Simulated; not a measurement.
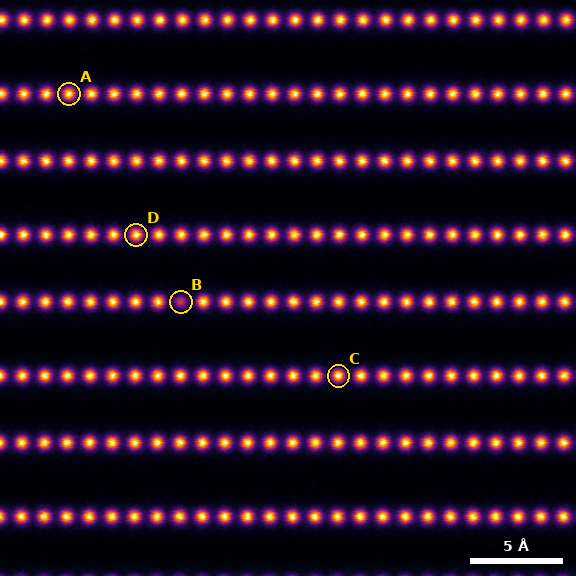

Dark-field STEM-like image of C (R-3m, No. 166) along [210]. Simulation: incoherent imaging, intensity Z^1.8 per atom, probe width 0.58 Å, thin sample. The probe carries 25 % of its weight in a tail 2.5 times as wide. Shot noise and a slight drift were added.

The sample is 1 repeat (4.3 Å) thick. One point defect was put into the perfect crystal, without relaxing the atoms around it. Brightness is counted from the darkest point of the image. Host structure: the end point of a relaxation with the program, DFT PBEsol, scalar-relativistic, plane waves, PAW.

Q: Which ringed column holds the defect, and does it scatter more or less than its equals?

B; it scatters less. The column holds 2 atoms (C) through the sample, and one C atom is missing, so its peak drops to about 50 % of that of its equals.

The PBEsol cell relaxation behind this (4 atoms in its input) took 4.8 min (wall time) on one thread (processor not recorded). The program was a development build.
